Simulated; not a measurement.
**Run report: Al$_{15}$ZnIn$_{16}$Sb$_{32}$, single-point calculation (part 1 of 2)**

Al$_{15}$ZnIn$_{16}$Sb$_{32}$ (defect cell, 64 atoms in the cell), computed with DFT PBE, scalar-relativistic, plane waves, PAW, spin-polarised.

The structure derives from a Materials Project entry.

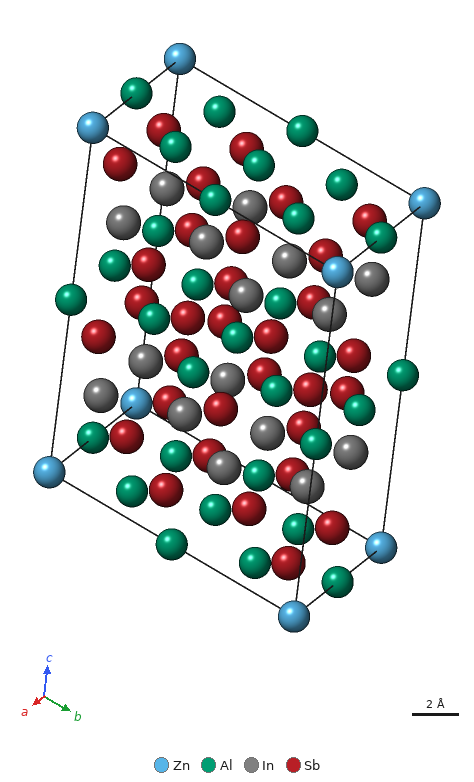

Figure 1. The structure (spheres-only view of the cell of the calculation, seen slightly off an axis).

## The input
```yaml
crystal:
  lattice:
    - [-9.012331, -9.012331, 0.0]
    - [9.012331, -9.012331, 0.0]
    - [0.0, 9.012331, 12.697646]
  atoms:
    - { symbol: Zn, position: [0.0003590426, -0.0001285327, -0.0002302259], spin: 0.2 }
    - { symbol: Al, position: [-0.0003035813, -0.0002772749, 0.5003712006] }
    - { symbol: Al, position: [0.000148092, 0.4990256742, 0.4992909437] }
    - { symbol: Al, position: [0.4999339819, -3.90012e-05, -0.000105092] }
    - { symbol: Al, position: [0.750078921, 0.2499717122, 0.5000172239] }
    - { symbol: Al, position: [7.8876e-06, 0.4999389911, -0.0001126848] }
    - { symbol: Al, position: [0.4991209234, 4.17851e-05, 0.4993097823] }
    - { symbol: Al, position: [0.7497572047, 0.2487362967, -0.0014827196] }
    - { symbol: Al, position: [0.5007164785, 0.5007206205, 0.50042893] }
    - { symbol: Al, position: [0.7511259421, 0.7511400955, 0.0014569564] }
    - { symbol: Al, position: [0.2496820736, 0.249643338, 0.499274704] }
    - { symbol: Al, position: [0.500066866, 0.5000204047, 0.0001111525] }
    - { symbol: Al, position: [0.750288919, 0.7502194285, 0.5005280341] }
    - { symbol: Al, position: [0.2500480352, 0.2500875998, 0.0012004237] }
    - { symbol: Al, position: [0.248736936, 0.749711947, -0.001519802] }
    - { symbol: Al, position: [0.2501440907, 0.7500657302, 0.5000998514] }
    - { symbol: In, position: [0.8752324127, 0.1220178002, 0.248550376] }
    - { symbol: In, position: [0.873241966, 0.1245021386, 0.7508902051] }
    - { symbol: In, position: [0.8775968049, 0.626214434, 0.7509557078] }
    - { symbol: In, position: [0.3737759766, 0.1266049422, 0.2489452264] }
    - { symbol: In, position: [0.6254424972, 0.3750472732, 0.7500577444] }
    - { symbol: In, position: [0.8754006503, 0.6247913865, 0.249830325] }
    - { symbol: In, position: [0.3750034093, 0.1247707826, 0.7500923115] }
    - { symbol: In, position: [0.6249952637, 0.3744873642, 0.2497451211] }
    - { symbol: In, position: [0.3752878656, 0.6253445389, 0.7501148743] }
    - { symbol: In, position: [0.6247512771, 0.8752600599, 0.2497681934] }
    - { symbol: In, position: [0.124887157, 0.3749458886, 0.7501358107] }
    - { symbol: In, position: [0.3745189796, 0.624860552, 0.2496797699] }
    - { symbol: In, position: [0.6266217677, 0.8777578357, 0.7511416093] }
    - { symbol: In, position: [0.1264983117, 0.3736892223, 0.2488460692] }
    - { symbol: In, position: [0.1221386055, 0.8752516384, 0.2487609177] }
    - { symbol: In, position: [0.1247021563, 0.8732132197, 0.7507948718] }
    - { symbol: Sb, position: [0.932924188, 0.4324828492, 0.6153994559] }
    - { symbol: Sb, position: [0.6823951886, 0.1826580997, 0.6152073224] }
    - { symbol: Sb, position: [0.9330139346, 0.4323619935, 0.1156743403] }
    - { symbol: Sb, position: [0.6833451267, 0.1826822386, 0.1157366079] }
    - { symbol: Sb, position: [0.9328768975, 0.9327373579, 0.1132177979], spin: 0.2 }
    - { symbol: Sb, position: [0.4329764645, 0.4328321284, 0.6157864511] }
    - { symbol: Sb, position: [0.6828111241, 0.6827339498, 0.1161140945] }
    - { symbol: Sb, position: [0.9333615706, 0.9333163048, 0.6169020329] }
    - { symbol: Sb, position: [0.182920691, 0.1828677434, 0.6157711201] }
    - { symbol: Sb, position: [0.4331217252, 0.4330298192, 0.1158323385] }
    - { symbol: Sb, position: [0.6836289067, 0.6836237405, 0.6169920842] }
    - { symbol: Sb, position: [0.1808468711, 0.1807933247, 0.11379143], spin: 0.2 }
    - { symbol: Sb, position: [0.4323316387, 0.9330528409, 0.1157201239] }
    - { symbol: Sb, position: [0.1827446883, 0.6833943843, 0.1158031115] }
    - { symbol: Sb, position: [0.4326765382, 0.9328444581, 0.6154704985] }
    - { symbol: Sb, position: [0.1828906313, 0.6822589296, 0.6152354657] }
    - { symbol: Sb, position: [0.8171387518, 0.067262044, 0.3845254905] }
    - { symbol: Sb, position: [0.8195507665, 0.0670606772, 0.8864144595], spin: 0.2 }
    - { symbol: Sb, position: [0.5676410906, 0.3174712763, 0.3847365172] }
    - { symbol: Sb, position: [0.8172368974, 0.5675206946, 0.8842133624] }
    - { symbol: Sb, position: [0.3162710976, 0.0665320044, 0.3828698196] }
    - { symbol: Sb, position: [0.566809134, 0.317357242, 0.8841013186] }
    - { symbol: Sb, position: [0.8170949599, 0.5670158674, 0.3841011456] }
    - { symbol: Sb, position: [0.3165627114, 0.0668680759, 0.8840892521] }
    - { symbol: Sb, position: [0.5676283143, 0.8173128775, 0.8842032929] }
    - { symbol: Sb, position: [0.0665325095, 0.3161343381, 0.3828036012] }
    - { symbol: Sb, position: [0.317431274, 0.566797014, 0.8841351268] }
    - { symbol: Sb, position: [0.5670181871, 0.8169543249, 0.3840572495] }
    - { symbol: Sb, position: [0.0668051891, 0.3164862291, 0.8840190134] }
    - { symbol: Sb, position: [0.3173719575, 0.5674773735, 0.384619697] }
    - { symbol: Sb, position: [0.0670696869, 0.8190513113, 0.8860329203], spin: 0.2 }
    - { symbol: Sb, position: [0.0673555344, 0.8171875047, 0.3847289637] }
magnetization:
  spin_polarized: true
basis:
  ecutwfc: 420
  fft_grid_basis: typed
kpoints:
  mp_grid: { grid: [1, 1, 1] }
hamiltonian:
  xc: pbe
  pseudopotentials: { kind: paw }
scf:
  occupations: { method: gaussian, width: 0.05 }
output:
  forces: true
  stress: false
  eigenvalues: true
  bader: true
  write_density: true
  volumetric_format: npy
  populations: true
```

Machine: 8 threads of Arm Neoverse V1, 24 GiB of memory available, shared host.

Launch command:
```bash
dft run input.yaml --threads 8 --pin off --max-ram 16384MiB --backend cpu --events-out ev --progress --plain --runs-dir out
```

## The program's output
```
Engine: dft, aarch64-unknown-linux-gnu
Pseudopotentials: kind: paw
Pseudopotential: Zn, paw, valence charge 12, recommended cutoff 420 eV (normal), Zn.paw
Pseudopotential: Al, paw, valence charge 3, recommended cutoff 420 eV (normal), Al.paw
Pseudopotential: In, paw, valence charge 13, recommended cutoff 420 eV (normal), In.paw
Pseudopotential: Sb, paw, valence charge 15, recommended cutoff 420 eV (normal), Sb.paw
Functional definition: PBE
  parameter kappa = 0.804
  parameter beta = 0.06672455060314922
  exchange = pbe_x(kappa = kappa, mu = beta*pi^2/3)
  correlation = pbe_c(beta = beta)
Crystal: 64 atoms, lattice volume = 2062.659 Å³
Basis set: ecut = 420 eV, 40335 PW (Γ), exchange–correlation on 180×180×216 points (8 copies of the dense FFT grid, shifted against one another)
Bands: 448, of which v1, the nominal top of the filled ones, is band 373 counted from 1 (372 counted from 0)
Symmetry: 1 space group operations
Space group: P1 (ITA 1), of the structure as read, at distance tolerance 1.3e-4 Å
Magnetic group: BNS 1.1 (UNI 1), of the structure as read, at distance tolerance 1.3e-4 Å
k-points: 1
Non-local potential: Zn, projectors of the file, l = 0: 2, l = 1: 2, l = 2: 3, l = 3: 1
Non-local potential: Al, projectors of the file, l = 0: 2, l = 1: 2, l = 2: 1
Non-local potential: In, projectors of the file, l = 0: 2, l = 1: 2, l = 2: 2, l = 3: 2
Non-local potential: Sb, projectors of the file, l = 0: 2, l = 1: 2, l = 2: 2, l = 3: 2
PAW form: soft (Blöchl's): semilocal exchange-correlation on the pseudo side does not see the compensation charge
PAW one-centre angular grid: Zn, 590 points (default); XC on 64 Gauss nodes
PAW one-centre angular grid: Al, 110 points (default); XC on 64 Gauss nodes
PAW one-centre angular grid: In, 590 points (default); XC on 64 Gauss nodes
PAW one-centre angular grid: Sb, 590 points (default); XC on 64 Gauss nodes
Initial density: superposition of atomic densities (chi_scale 0.1, normalization cell)
Starting moments: Σ|m| = 1 μB on 5 of 64 sites
Initial wavefunctions: pseudopotential atomic-orbital guess
Functional: x = pbe(κ = 0.804, μ = 0.2195149727645171), c = pbe(β = 0.06672455060314922)
iter 1 solved again at ethr=2.27e-3 eV; its pass at ethr=3.10e-3 eV (dr2=1.69e1 eV) is discarded
SCF iter   1: F=—  HF=-308458.822369 eV  |F-HF|=—  |Δ(HF+E_count)|=         —  Δρ=1.33e-2 (↑1.33e-2 ↓1.29e-2)  dr2=1.68e1  dr2_m=1.92e-1  M=0.174 μB ∫|m|=0.211 μB  β_m=0.30  ethr=2.27e-3  ⟨swp⟩=3.0  Hψ=4990  notcnv=0
preconditioner: auto → Resta (q_TF=auto, 2.302 Å⁻¹)  ε∞=3.4  [insulator: Δε(μ)=0.489 eV  Ē_g=10.900 eV  σ=0.050 eV  W_gap=0.70  n_scr=436 (ndim 8)  ℏωp=16.9 eV  f_vac=0.000  D(μ)=35.60/eV (n_scr^D=186)  ε∞_Penn≈3.4]
spin=Collinear: Resta preconditioning applied to the charge; magnetization (m = ρ↑ − ρ↓) channel mixes plain (no charge-response kernel on spin).
SCF iter   2: F=—  HF=-308457.143600 eV  |F-HF|=—  |Δ(HF+E_count)|=    1.68e0  Δρ=9.78e-3 (↑9.73e-3 ↓9.78e-3)  dr2=8.60e0  dr2_m=9.75e-2  M=0.141 μB ∫|m|=0.173 μB  β_m=0.30  ethr=2.26e-3  ⟨swp⟩=2.0  Hψ=1230  notcnv=0
SCF iter   3: F=—  HF=-308456.011905 eV  |F-HF|=—  |Δ(HF+E_count)|=    1.13e0  Δρ=3.33e-3 (↑3.14e-3 ↓3.33e-3)  dr2=8.30e-1  dr2_m=4.94e-2  M=0.115 μB ∫|m|=0.142 μB  β_m=0.30  ethr=1.15e-3  ⟨swp⟩=2.0  Hψ=1236  notcnv=0  defer=138
SCF iter   4: F=—  HF=-308455.974272 eV  |F-HF|=—  |Δ(HF+E_count)|=   3.76e-2  Δρ=1.57e-3 (↑1.48e-3 ↓1.57e-3)  dr2=1.51e-1  dr2_m=2.46e-2  M=0.096 μB ∫|m|=0.122 μB  β_m=0.30  ethr=1.11e-4  ⟨swp⟩=2.5  Hψ=1354  notcnv=0  defer=138
SCF iter   5: F=—  HF=-308456.005449 eV  |F-HF|=—  |Δ(HF+E_count)|=   3.12e-2  Δρ=1.05e-3 (↑9.67e-4 ↓1.05e-3)  dr2=3.08e-2  dr2_m=1.24e-2  M=0.081 μB ∫|m|=0.102 μB  β_m=0.30  ethr=2.03e-5  ⟨swp⟩=2.0  Hψ=1184  notcnv=0  defer=138
SCF iter   6: F=—  HF=-308456.037379 eV  |F-HF|=—  |Δ(HF+E_count)|=   3.19e-2  Δρ=6.04e-4 (↑6.04e-4 ↓5.94e-4)  dr2=2.89e-3  dr2_m=6.23e-3  M=0.069 μB ∫|m|=0.087 μB  β_m=0.30  ethr=4.13e-6  ⟨swp⟩=2.0  Hψ=1184  notcnv=0  defer=138
SCF iter   7: F=—  HF=-308456.041074 eV  |F-HF|=—  |Δ(HF+E_count)|=   3.69e-3  Δρ=4.45e-4 (↑4.45e-4 ↓4.10e-4)  dr2=1.31e-3  dr2_m=3.14e-3  M=0.059 μB ∫|m|=0.075 μB  β_m=0.30  ethr=3.88e-7  ⟨swp⟩=2.0  Hψ=1024  notcnv=0  defer=138
Mixer restart at iter 7: flushing history
spin-set hold released at iteration 7 (site moments contracting): the magnetisation degrees of freedom join the quasi-Newton model from the next iteration; the mixer history was flushed
SCF iter   8: F=—  HF=-308456.041920 eV  |F-HF|=—  |Δ(HF+E_count)|=   8.46e-4  Δρ=3.18e-4 (↑3.18e-4 ↓2.93e-4)  dr2=7.74e-4  dr2_m=1.59e-3  M=0.051 μB ∫|m|=0.064 μB  β_m=0.65  ethr=1.76e-7  ⟨swp⟩=2.0  Hψ=826  notcnv=0  defer=138
SCF iter   9: F=—  HF=-308456.043584 eV  |F-HF|=—  |Δ(HF+E_count)|=   1.66e-3  Δρ=2.11e-5 (↑2.11e-5 ↓2.10e-5)  dr2=5.47e-5  dr2_m=2.12e-6  M=0.021 μB ∫|m|=0.027 μB  β_m=0.82  ethr=1.04e-7  ⟨swp⟩=2.0  Hψ=1024  notcnv=0  defer=138
SCF iter  10: F=—  HF=-308456.043743 eV  |F-HF|=—  |Δ(HF+E_count)|=   1.59e-4  Δρ=1.14e-5 (↑1.02e-5 ↓1.14e-5)  dr2=2.79e-5  dr2_m=6.11e-7  M=0.012 μB ∫|m|=0.016 μB  β_m=0.91  ethr=7.35e-9  ⟨swp⟩=2.0  Hψ=1162  notcnv=0  defer=138
SCF iter  11: F=—  HF=-308456.043775 eV  |F-HF|=—  |Δ(HF+E_count)|=   3.27e-5  Δρ=4.64e-6 (↑3.93e-6 ↓4.64e-6)  dr2=7.15e-6  dr2_m=9.51e-8  M=0.005 μB ∫|m|=0.007 μB  β_m=0.84  ethr=3.75e-9  ⟨swp⟩=2.0  Hψ=1024  notcnv=0  defer=138
SCF iter  12: F=—  HF=-308456.043777 eV  |F-HF|=—  |Δ(HF+E_count)|=   1.82e-6  Δρ=1.80e-6 (↑1.54e-6 ↓1.80e-6)  dr2=2.74e-7  dr2_m=2.21e-8  M=0.003 μB ∫|m|=0.003 μB  β_m=0.80  ethr=9.60e-10  ⟨swp⟩=2.0  Hψ=1024  notcnv=0  defer=138
SCF iter  13: F=-308456.043777 eV  HF=-308456.043777 eV  |F-HF|=3.36e-8  |Δ(HF+E_count)|=   1.25e-7  Δρ=1.09e-6 (↑9.83e-7 ↓1.09e-6)  dr2=4.33e-8  dr2_m=7.42e-9  M=0.001 μB ∫|m|=0.002 μB  ethr=1.34e-11  ⟨swp⟩=12.5  Hψ=4779  notcnv=0
SCF 1 converged in 13 iterations: F = -308456.043777 eV  dr2 = 4.33e-8
  greatest PAW one-centre occupation: 0.995 electrons in one spin orbital (limit 2), on the Sb atom at site 49 (counted from 0), in its partial waves of l = 2
```

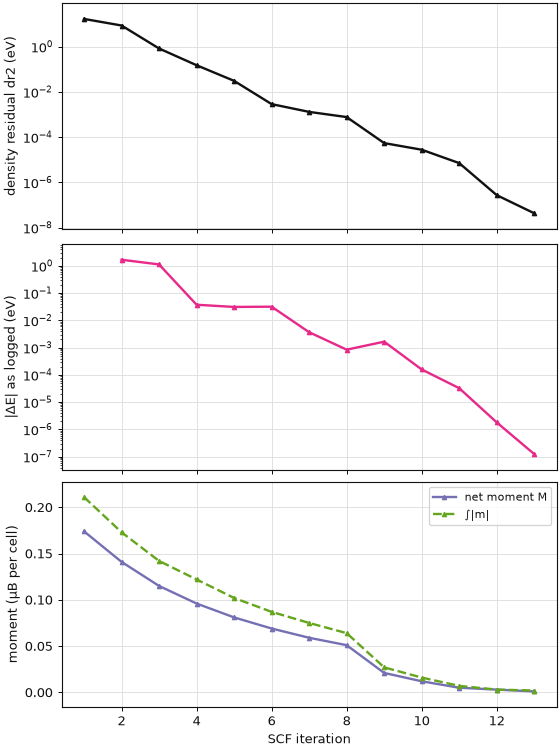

Figure 2. Convergence of the self-consistent field: density residual dr2, size of the energy change and magnetic moment against the SCF iteration. The residual falls at every step. The net moment goes from 0.2 to 0.0 μB per cell, and ∫|m| falls to zero.

```
WARN: the starting moments were not kept: the SCF closed with an absolute magnetisation of 1.8e-3 μB, where they sum to 1 μB in size (5 sites). That is at most 0.1 of that sum. Measured as dr2_m measures the in/out step, that magnetisation stands 1.1e-8 eV from none, at or under the dr2_threshold of 1.0e-7 eV: it is no larger than a step whose dr2_m would equal this threshold. The system may hold no moment; this SCF shows only that its start led to no more than that. To try another start: raise the starting moments (crystal.atoms[].spin, magnetization.per_species, magnetization.initial_magnetization, or on a non-collinear deck that types none of these the spinor_matrix: blocks that start its atoms; where the total moment is fixed, keep their sum and leave initial_magnetization as it is; typed ones take the place of any that the run laid by itself, positive ones on a crystal's lanthanoids without a Hubbard term where scf.initial_density.shell_occupations: [] is typed) or, if the notice of its spin-set hold's release reads "site moments contracting" or "site moments show no strong build", lengthen the hold (scf.mixing.spin_hold: { on: { confirm: 4 } }). Each may lead to a state that holds a moment. A second SCF, from the converged charge density, with the starting moments and any scf.initial_density.shell_occupations laid on it anew, would have followed, and was not run: the deck does not ask for one (magnetization.retry_lost_moments is false, the default). To let it run, set magnetization.retry_lost_moments: true and run the deck again, where that key's refused combinations let it; where memory then withholds it, that run's warning says so.
SCF converged after 13 iterations
Magnetization: 0.0014 μB (372.5007 up, 372.4993 down)
Absolute magnetization: 0.0018 μB (∫|ρ↑−ρ↓|, with the PAW one-centre terms)
Spin contamination: 0.0000 ħ² per cell (⟨S²⟩ above its minimum at these occupations)
Per-site moments (μB) at R_I (Å): [(5.704685414867559e-6, 1.0962180477787042), (-8.225694579206744e-7, 1.1096387826852139), (-8.584899962662381e-7, 1.1095248147142085), (-1.5463436487800355e-6, 1.1105628383360997), (-1.8288004948573771e-7, 1.108124337806187), (-1.5444392700638298e-6, 1.1105423408295034), (-8.514357082333907e-7, 1.1095880634800246), (1.0547070123336432e-6, 1.103960757497265), (-8.165882052519542e-7, 1.1096707051723635), (1.2542559560785349e-6, 1.1033813803916965), (-8.99558808056147e-7, 1.1106064810236962), (1.0440560853140918e-6, 1.1084786861863234), (-9.380245598868854e-7, 1.1108133628573027), (1.2276229800042206e-6, 1.1041194794260316), (1.0417027550487322e-6, 1.1034666225330594), (-1.8385787802695006e-7, 1.1082972628681498), (2.24774113913322e-6, 1.159872997765815), (2.4003978442552993e-6, 1.1597012315822506), (2.4069164786057175e-6, 1.1599479999874065), (2.2582906472251952e-6, 1.1598631141732638), (1.248383837469796e-6, 1.1653858860848236), (1.176695030901583e-6, 1.1652628008118713), (1.2512867946696125e-6, 1.165421624045229), (1.1697926291722122e-6, 1.1651296369573412), (1.2472422513882417e-6, 1.1653886236122533), (1.1850719328063482e-6, 1.1652947884375493), (1.253047251211209e-6, 1.1654900029371376), (1.1797179734913117e-6, 1.1651689053660386), (2.404277147361506e-6, 1.1597790008705475), (2.2542157273020667e-6, 1.159916231402095), (2.254487858238295e-6, 1.1600285348614718), (2.408831089300828e-6, 1.1598772172448166), (2.0844177845772328e-5, 1.1085287667384924), (2.0898537748240684e-5, 1.1086456817029444), (2.0156798290973518e-5, 1.1108826673455028), (2.0121536956383212e-5, 1.1108303275923113), (2.201521106149615e-5, 1.097063151496599), (1.9340118924025854e-5, 1.111613214366561), (2.3876317212080797e-5, 1.1086885240479332), (1.947676940136118e-5, 1.1096387826852139), (1.937541567096884e-5, 1.1116818715229968), (2.3933525066245646e-5, 1.108509277811235), (1.952142259054082e-5, 1.1096707051723635), (2.201215393620928e-5, 1.096584561935958), (2.0161296724105253e-5, 1.1109234472280496), (2.0140279735449913e-5, 1.1109981319715074), (2.0846346445897588e-5, 1.1083905166216317), (2.0891471114660718e-5, 1.1085177551839618), (2.1654695568233283e-5, 1.1082034044798803), (2.20987015373885e-5, 1.0965911163116646), (2.1653804773786874e-5, 1.108124337806187), (2.0874497006073423e-5, 1.1105423408295034), (2.004936863971574e-5, 1.1095880634800246), (2.4306601933925495e-5, 1.1085546491266949), (1.998255251603701e-5, 1.111314794657155), (2.0877701450288577e-5, 1.110688534253437), (2.085706168683959e-5, 1.1105628383360997), (2.0103347901740254e-5, 1.1095248147142085), (2.4301536043887992e-5, 1.1084786861863234), (2.000446449669134e-5, 1.1113102282641305), (2.0857340109463423e-5, 1.1107808514652284), (2.1654636076672988e-5, 1.1083157837016226), (2.2064806706675707e-5, 1.0962180477787042), (2.166878960733598e-5, 1.1082972628681498)]
Free energy (F): -308456.043777 eV
Harris-Foulkes:  -308456.043777 eV  (|F-HF|=3.36e-8)
Internal energy: -308455.998850 eV  (E = F + TS)
E sigma→0 (E₀):  -308456.021313 eV
Entropy (-TS):   -0.044928 eV (-0.702 meV/atom)
Fermi energy:    6.673396 eV
```

Timing: the run behind this (64 atoms in its input) took 2.4 min of wall time on 8 threads of Arm Neoverse V1. The machine was shared, so the time is rough. The program was a development build.
